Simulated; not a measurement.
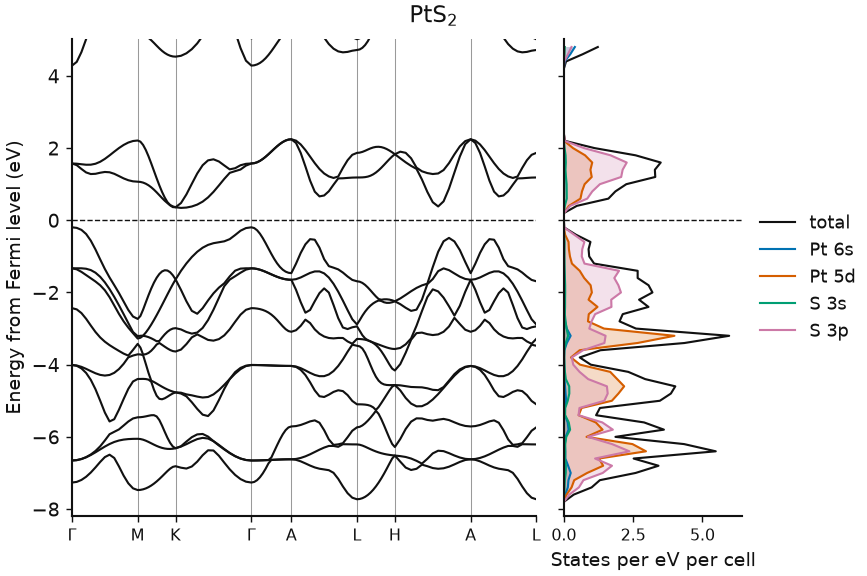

Band structure and density of states. Energies are counted from the Fermi level. The path runs straight from each named point to the next. The partial curves are projected on Löwdin-orthogonalised atomic shells.

Calculation on PtS₂, space group P-3m1, 3 atoms in the cell.

Method: DFT, PBE, PAW with the program's default frozen-core files, scalar-relativistic, no spin polarisation, 12×12×7 k mesh, Fermi-Dirac smearing of 0.08 eV.

**What does the band structure say about the gap?**

A semiconductor. The gap along this path is 0.54 eV and indirect, from the valence-band top at Γ to the conduction-band bottom between K and Γ; the smallest direct gap is 1.11 eV, between H and A.

**How many bands meet at the valence-band top?**

The top valence level at Γ is a single band, not degenerate (spin aside).

**What are the direct gaps at L, Γ and K?**

The direct gaps are 2.88 eV at L, 1.77 eV at Γ and 2.00 eV at K.

The atoms aren't at rest in this cell (largest force 0.3 eV/Å), so the relaxed material can differ. Spin-orbit coupling is left out, which matters for Pt.

Cost: the run behind this (3 atoms in its input) needed 33 s (wall time) on one thread of Arm Neoverse V1, with a peak memory of 0.43 GiB. Launch command: `dft run input.yaml --threads 1 --pin off --max-ram 3072MiB --backend cpu --events-out ev --progress --plain --runs-dir out`. The host was shared, and the program was a development build.
